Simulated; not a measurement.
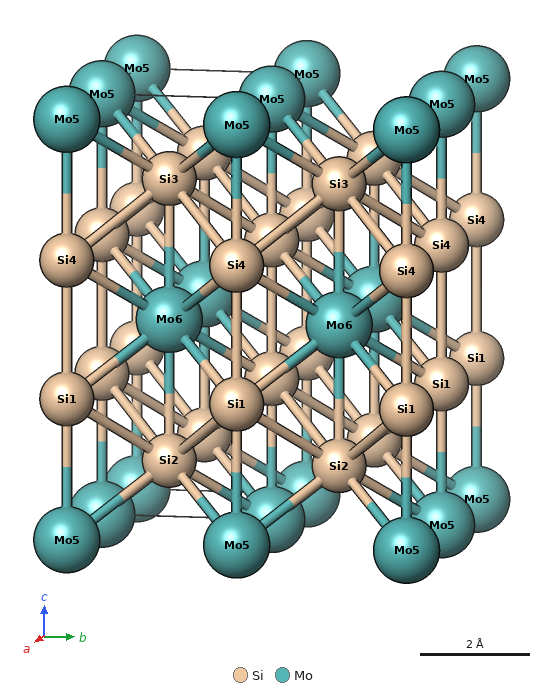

The starting point is crystalline Si2Mo (set up in I4/mmm). Style: ball-and-stick. Shown: the cell of the calculation, repeated 2 × 2 × 1 with one cell outlined, slightly off an axis.

The calculation used DFT PBEsol, scalar-relativistic, plane waves, PAW. (plane-wave cutoff 420 eV; k-point mesh 12 × 12 × 6; occupations gaussian; smearing width 0.1 eV; no spin polarisation)

Change: Uniaxial strain along c, −3.0 %, is applied. The a and b axes and the atoms are relaxed.

The input:
```yaml
crystal:
  lattice:
    - [3.2139956989, 0.0, 0.0]
    - [0.0, 3.2139956989, 0.0]
    - [0.0, 0.0, 7.5867424846]
  atoms:
    - { symbol: Si, position: [0.0, 0.0, 0.3349123516] }
    - { symbol: Si, position: [0.5, 0.5, 0.1650876484] }
    - { symbol: Si, position: [0.5, 0.5, 0.8349123516] }
    - { symbol: Si, position: [0.0, 0.0, 0.6650876484] }
    - { symbol: Mo, position: [0.0, 0.0, 0.0] }
    - { symbol: Mo, position: [0.5, 0.5, 0.5] }
basis:
  ecutwfc: 420
kpoints:
  mp_grid: { grid: [12, 12, 6] }
hamiltonian:
  xc: pbesol
scf:
  occupations: { method: gaussian, width: 0.1 }
output:
  forces: true
  stress: true
  eigenvalues: true
relax:
  adjacent_minimum: "off"
  f_tol: 0.008
  max_steps: 40
  cell: { stress_tol: 0.015, fix: [c, angles] }
```

Launched with:
```bash
dft run input.yaml --threads 1 --pin off --max-ram 2560MiB --backend cpu --events-out ev --progress --plain --runs-dir out
```

What does the calculation give for the changed structure?

It costs 19.6 meV per atom. The pressure goes from 0.0 to 5.5 GPa. The principal stresses (compression positive) are 16.5 GPa along c and none across it. The drawn cell changes as follows: a = b 3.190 → 3.208 Å (+0.6 %), c 7.821 → 7.587 Å (−3.0 %); the volume changes by −1.9 %. No atom moves by more than 0.005 Å relative to the cell. Near-neighbour distances before and after: Mo–Si 2.621 → 2.540 Å, Si–Si 2.580 → 2.508 Å, Si–Si 2.619 → 2.607 Å, Mo–Si 2.599 → 2.592 Å. The space group stays I4/mmm (No. 139).

Drawn alike, the variant:

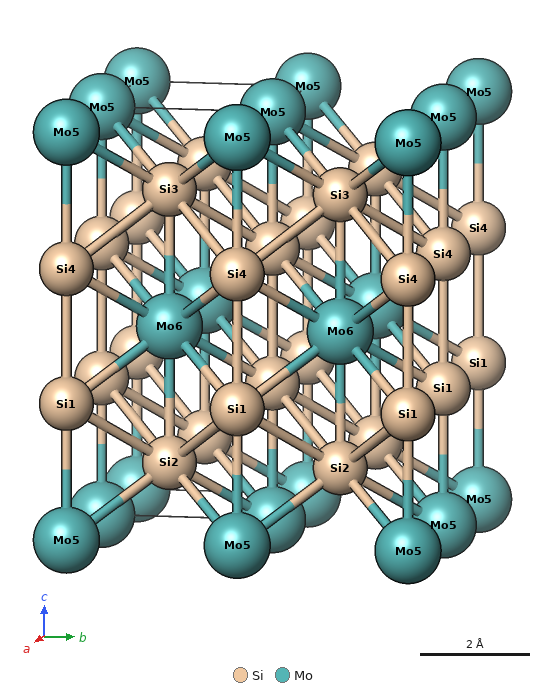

Wall-clock times with 6 atoms in the input, where recorded: PBEsol single point, 11 s on one thread of Intel Xeon Platinum 8375C (Ice Lake); PBEsol cell relaxation, 65 s on one thread of Arm Neoverse V2. The times give a sense of scale, and aren't a controlled comparison. The hosts were shared with other jobs. The program was a development build.
